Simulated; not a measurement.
# What a change does: single-point calculation on Ta$_{2}$O$_{5}$

System: Ta$_{2}$O$_{5}$ (C2, 7 atoms in the cell).
Method of the first run: DFT r2SCAN, scalar-relativistic, plane waves, PAW, no spin polarisation.

The structure derives from a Materials Project entry. Text and figures count atoms from 1; the logs count them from 0 in places.

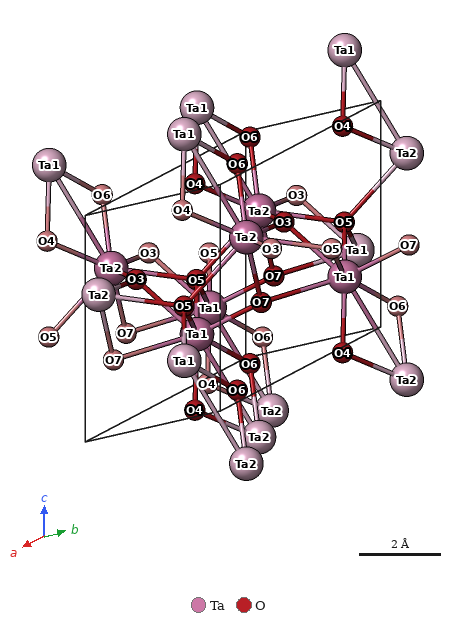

**Figure 1.** The structure (ball-and-stick view of the cell 2 times as large as that of the calculation, set on its symmetry axes, seen at an oblique angle; neighbours outside the cell are drawn fainter; atoms are numbered from 1 in the order of the input). An atom can appear more than once, as a periodic image.

**Input file, the first run**
```yaml
crystal:
  lattice:
    - [3.0140615553, -2.564649716, 0.0080547645]
    - [3.0140615553, 2.564649716, 0.0080547645]
    - [-2.7406136253, 0.0, 5.0749196123]
  atoms:
    - { symbol: Ta, position: [0.2299284475, 0.1566341934, 0.2988971575] }
    - { symbol: Ta, position: [0.8433658066, 0.7700715525, 0.7011028425] }
    - { symbol: O, position: [0.6354694612, 0.2228499857, 0.6512970426] }
    - { symbol: O, position: [0.2498599152, 0.0935985294, 0.961093153] }
    - { symbol: O, position: [0.2692890141, 0.7307109859, 0.5] }
    - { symbol: O, position: [0.9064014706, 0.7501400848, 0.038906847] }
    - { symbol: O, position: [0.7771500143, 0.3645305388, 0.3487029574] }
basis:
  ecutwfc: 500
kpoints:
  mp_grid: { grid: [6, 6, 6] }
hamiltonian:
  xc: r2scan
scf:
  occupations: { method: gaussian, width: 0.05 }
output:
  forces: true
  stress: true
  eigenvalues: true
```

Launched with:
```bash
dft run input.yaml --threads 2 --pin off --max-ram 5120MiB --backend cpu --events-out ev --progress --plain --runs-dir out
```

Hardware: 2 threads of Intel Xeon (Granite Rapids), 32 GiB of memory available, shared host.

**Output, shortened to warnings, some set-up lines, iterations and results (the first run)**
```
Basis set: ecut = 500 eV, 1979 PW (Γ), exchange–correlation on 120×120×180 points (64 copies of the dense FFT grid, shifted against one another)
Symmetry: 2 space group operations
k-points: 68 of 216 (time reversal used)
Initial density: superposition of atomic densities (neutral atoms: chi_scale 0, normalization atom), corrected by the library's trained network
[...]
SCF iter   1: F=—  HF=-22737.098717 eV  |F-HF|=—  |Δ(HF+E_count)|=         —  Δρ=1.51e-2  dr2=2.00e-1  dr2_τ=4.98e-1  ethr=1.77e-3  ⟨swp⟩=6.0  Hψ=9951  notcnv=0
SCF iter   2: F=—  HF=-22737.220452 eV  |F-HF|=—  |Δ(HF+E_count)|=   1.22e-1  Δρ=7.03e-3  dr2=1.50e-2  dr2_τ=9.80e-3  ethr=3.57e-4  ⟨swp⟩=2.0  Hψ=4519  notcnv=0  defer=142
SCF iter   3: F=—  HF=-22737.223307 eV  |F-HF|=—  |Δ(HF+E_count)|=   2.86e-3  Δρ=3.29e-3  dr2=5.16e-3  dr2_τ=5.02e-4  ethr=2.68e-5  ⟨swp⟩=1.3  Hψ=2698  notcnv=0  defer=74
SCF iter   4: F=—  HF=-22737.223692 eV  |F-HF|=—  |Δ(HF+E_count)|=   3.85e-4  Δρ=4.83e-4  dr2=1.51e-4  dr2_τ=1.78e-5  ethr=9.22e-6  ⟨swp⟩=2.9  Hψ=4468  notcnv=0  defer=74
SCF iter   5: F=—  HF=-22737.223733 eV  |F-HF|=—  |Δ(HF+E_count)|=   4.08e-5  Δρ=2.92e-4  dr2=6.75e-5  dr2_τ=7.72e-6  ethr=2.69e-7  ⟨swp⟩=2.1  Hψ=3472  notcnv=0  defer=74
SCF iter   6: F=—  HF=-22737.223723 eV  |F-HF|=—  |Δ(HF+E_count)|=   9.85e-6  Δρ=9.24e-5  dr2=7.29e-6  dr2_τ=7.10e-7  ethr=1.21e-7  ⟨swp⟩=2.0  Hψ=3396  notcnv=0  defer=74
SCF iter   7: F=—  HF=-22737.223722 eV  |F-HF|=—  |Δ(HF+E_count)|=   3.95e-7  Δρ=3.05e-5  dr2=7.59e-7  dr2_τ=4.37e-8  ethr=1.30e-8  ⟨swp⟩=2.0  Hψ=3548  notcnv=0  defer=74
SCF iter   8: F=-22737.223722 eV  HF=-22737.223722 eV  |F-HF|=1.56e-8  |Δ(HF+E_count)|=   3.07e-8  Δρ=7.62e-6  dr2=4.05e-8  dr2_τ=5.15e-9  ethr=1.79e-10  ⟨swp⟩=9.8  Hψ=10605  …
SCF 1 converged in 8 iterations: F = -22737.223722 eV  dr2 = 4.05e-8
SCF converged after 8 iterations
Free energy (F): -22737.223722 eV
Harris-Foulkes:  -22737.223722 eV  (|F-HF|=1.56e-8)
Internal energy: -22737.223722 eV  (E = F + TS)
E sigma→0 (E₀):  -22737.223722 eV
Fermi energy:    11.742904 eV
--- Per-component energies (eV) ---
  E_band       = -410.220096
  E_kinetic    = 1611.187932
  E_local      = -3277.060337  (includes V_loc(G=0)·N_el)
  E_nonlocal   = 266.039875
  E_hartree    = 1164.824761
  E_xc         = -775.128252
  E_vxc        = -970.494499  (∫ρ·V_xc dr)
  E_paw        = -17645.499835  (= ΣΔE_a)
  E_vpaw       = -425.210094  (= ΣTr[D̂ρ^β])
  E_aug_tail   = 0.005305  (compensation charges beyond the density's cutoff)
  E_vtau       = 55.660718  (kinetic-family band-sum trace: ∫τ·v_τ [+ j·A + Jᵃ·Aᵃ] dr)
  E_ewald      = -4079.920906
  E_core_change = -1.672265  (= ΣΔE_core)
  E_smearing   = -0.000000  (= −TS)
  E_closure    = 0.000000  (closes the sum)
  Σ components = -22737.223722   (vs F -22737.223722, Δ=0.00e0)
--- Forces (eV/Å), atoms counted from 1 ---
  atom   1  Ta    -0.06528760    -0.23851585    -1.18500794
  atom   2  Ta     0.06528760    -0.23851585     1.18500794
  atom   3  O     -0.07467225    -0.03482480    -0.08708403
  atom   4  O      0.08638357     0.34350872    -0.01481896
  atom   5  O      0.00000000    -0.14017301    -0.00000000
  atom   6  O     -0.08638357     0.34350872     0.01481896
  atom   7  O      0.07467225    -0.03482480     0.08708403
  max |Σ_I F_I| component: 1.63e-4 eV/Å
--- Stress (GPa, compression-positive) ---
        0.556773      -0.000000      -0.088435
       -0.000000      -1.239056      -0.000000
       -0.088447      -0.000000      -2.705017
  P = ⅓ Tr σ = -1.1291 GPa (-11.291 kbar)
```

The input of the second run differs as follows (lines with − go, lines with + come):
```diff
-    - { symbol: Ta, position: [0.2299284475, 0.1566341934, 0.2988971575] }
-    - { symbol: Ta, position: [0.8433658066, 0.7700715525, 0.7011028425] }
-    - { symbol: O, position: [0.6354694612, 0.2228499857, 0.6512970426] }
-    - { symbol: O, position: [0.2498599152, 0.0935985294, 0.961093153] }
-    - { symbol: O, position: [0.2692890141, 0.7307109859, 0.5] }
-    - { symbol: O, position: [0.9064014706, 0.7501400848, 0.038906847] }
-    - { symbol: O, position: [0.7771500143, 0.3645305388, 0.3487029574] }
+    - { symbol: Ta, position: [0.2304667021, 0.1578341108, 0.3006043548] }
+    - { symbol: Ta, position: [0.8421658892, 0.7695332979, 0.6993956452] }
+    - { symbol: O, position: [0.6362640038, 0.2248674865, 0.6524558046] }
+    - { symbol: O, position: [0.2543366345, 0.0868566229, 0.9615735664] }
+    - { symbol: O, position: [0.2667767192, 0.7332232808, 0.5] }
+    - { symbol: O, position: [0.9131433771, 0.7456633655, 0.0384264336] }
+    - { symbol: O, position: [0.7751325135, 0.3637359962, 0.3475441954] }
```

Predict how the results change.

With the same functional and potentials, the second run lies 7.7 meV per atom higher. The gap on the mesh goes from 2.81 to 2.73 eV. The pressure goes from −1.13 to −1.57 GPa. The largest force goes from 1.211 to 1.612 eV/Å. The number of SCF iterations is the same.

**Output, shortened to warnings, some set-up lines, iterations and results (the second run)**
```
Basis set: ecut = 500 eV, 1979 PW (Γ), exchange–correlation on 120×120×180 points (64 copies of the dense FFT grid, shifted against one another)
Symmetry: 2 space group operations
k-points: 68 of 216 (time reversal used)
Initial density: superposition of atomic densities (neutral atoms: chi_scale 0, normalization atom), corrected by the library's trained network
[...]
SCF iter   1: F=—  HF=-22737.045677 eV  |F-HF|=—  |Δ(HF+E_count)|=         —  Δρ=1.53e-2  dr2=2.05e-1  dr2_τ=4.96e-1  ethr=1.77e-3  ⟨swp⟩=6.0  Hψ=9957  notcnv=0
SCF iter   2: F=—  HF=-22737.166183 eV  |F-HF|=—  |Δ(HF+E_count)|=   1.21e-1  Δρ=7.11e-3  dr2=1.54e-2  dr2_τ=1.01e-2  ethr=3.67e-4  ⟨swp⟩=2.0  Hψ=4512  notcnv=0  defer=141
SCF iter   3: F=—  HF=-22737.169071 eV  |F-HF|=—  |Δ(HF+E_count)|=   2.89e-3  Δρ=3.33e-3  dr2=5.35e-3  dr2_τ=5.14e-4  ethr=2.74e-5  ⟨swp⟩=1.9  Hψ=3457  notcnv=0  defer=73
SCF iter   4: F=—  HF=-22737.169458 eV  |F-HF|=—  |Δ(HF+E_count)|=   3.87e-4  Δρ=5.13e-4  dr2=1.70e-4  dr2_τ=2.13e-5  ethr=9.55e-6  ⟨swp⟩=2.8  Hψ=4418  notcnv=0  defer=73
SCF iter   5: F=—  HF=-22737.169498 eV  |F-HF|=—  |Δ(HF+E_count)|=   3.96e-5  Δρ=3.06e-4  dr2=7.19e-5  dr2_τ=9.18e-6  ethr=3.03e-7  ⟨swp⟩=2.0  Hψ=3425  notcnv=0  defer=73
SCF iter   6: F=—  HF=-22737.169491 eV  |F-HF|=—  |Δ(HF+E_count)|=   6.33e-6  Δρ=9.17e-5  dr2=7.17e-6  dr2_τ=6.62e-7  ethr=1.28e-7  ⟨swp⟩=2.0  Hψ=3393  notcnv=0  defer=73
SCF iter   7: F=—  HF=-22737.169491 eV  |F-HF|=—  |Δ(HF+E_count)|=   1.39e-7  Δρ=3.11e-5  dr2=7.92e-7  dr2_τ=4.52e-8  ethr=1.28e-8  ⟨swp⟩=2.0  Hψ=3533  notcnv=0  defer=73
SCF iter   8: F=-22737.169491 eV  HF=-22737.169491 eV  |F-HF|=6.30e-9  |Δ(HF+E_count)|=   2.09e-8  Δρ=6.27e-6  dr2=2.83e-8  dr2_τ=3.42e-9  ethr=1.79e-10  ⟨swp⟩=9.7  Hψ=10600  …
SCF 1 converged in 8 iterations: F = -22737.169491 eV  dr2 = 2.83e-8
SCF converged after 8 iterations
Free energy (F): -22737.169491 eV
Harris-Foulkes:  -22737.169491 eV  (|F-HF|=6.30e-9)
Internal energy: -22737.169491 eV  (E = F + TS)
E sigma→0 (E₀):  -22737.169491 eV
Fermi energy:    11.763883 eV
--- Per-component energies (eV) ---
  E_band       = -410.451647
  E_kinetic    = 1610.920752
  E_local      = -3275.010822  (includes V_loc(G=0)·N_el)
  E_nonlocal   = 265.935435
  E_hartree    = 1163.773559
  E_xc         = -775.062463
  E_vxc        = -970.396617  (∫ρ·V_xc dr)
  E_paw        = -17645.413584  (= ΣΔE_a)
  E_vpaw       = -425.105413  (= ΣTr[D̂ρ^β])
  E_aug_tail   = 0.005322  (compensation charges beyond the density's cutoff)
  E_vtau       = 55.650469  (kinetic-family band-sum trace: ∫τ·v_τ [+ j·A + Jᵃ·Aᵃ] dr)
  E_ewald      = -4080.645425
  E_core_change = -1.672265  (= ΣΔE_core)
  E_smearing   = -0.000000  (= −TS)
  E_closure    = -0.000000  (closes the sum)
  Σ components = -22737.169491   (vs F -22737.169491, Δ=0.00e0)
--- Forces (eV/Å), atoms counted from 1 ---
  atom   1  Ta    -0.08340470    -0.32219080    -1.57743181
  atom   2  Ta     0.08340470    -0.32219080     1.57743181
  atom   3  O     -0.10426077    -0.04436692    -0.12229820
  atom   4  O      0.11293986     0.45672591    -0.01676192
  atom   5  O      0.00000000    -0.18018682    -0.00000000
  atom   6  O     -0.11293986     0.45672591     0.01676192
  atom   7  O      0.10426077    -0.04436692     0.12229820
  max |Σ_I F_I| component: 1.50e-4 eV/Å
--- Stress (GPa, compression-positive) ---
        0.690148      -0.000000      -0.072336
       -0.000000      -1.761282      -0.000000
       -0.072338      -0.000000      -3.651835
  P = ⅓ Tr σ = -1.5743 GPa (-15.743 kbar)
```

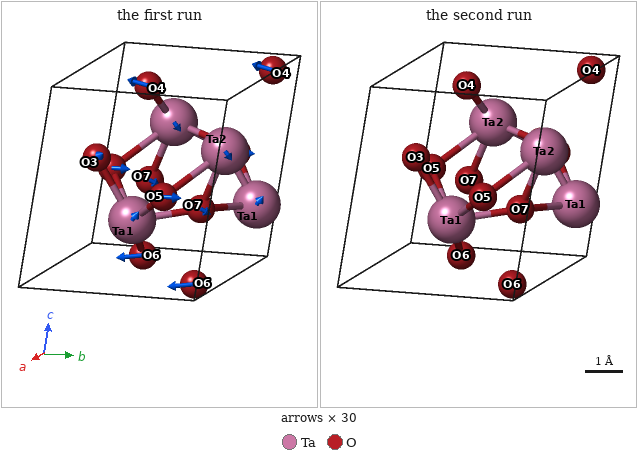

**Figure 2.** The two input geometries at one scale (ball-and-stick view of the cell 2 times as large as that of the calculation, set on its symmetry axes, seen slightly off an axis). The blue arrows on the first give the shifts of the atoms relative to the cell, with their mean removed, magnified 30 times. The largest moves, 0.025 Å, are those of O4 and O6. By element the largest moves are O 0.025 Å, Ta 0.011 Å. (The mean shift of all atoms is removed.) The cell doesn't change. Among the contacts that change: Ta1–Ta2 3.118 → 3.135 Å, Ta1–O5 2.325 → 2.316 Å, Ta1–O4 1.902 → 1.908 Å, Ta1–O6 2.004 → 2.009 Å.

**The two runs side by side**

```tsv
quantity	the first run	the second run
outcome	converged	converged
free energy per atom (eV)	−3248.1748	−3248.1671
gap on the mesh (eV)	2.81	2.73
pressure (GPa)	−1.13	−1.57
largest force (eV/Å)	1.211	1.612
SCF iterations	8	8
irreducible k-points	68	68
plane waves at Γ	1979	1979
wall time (shared host)	11 s	9.2 s
```

For both runs: Spin–orbit coupling is left out, which matters for Ta.
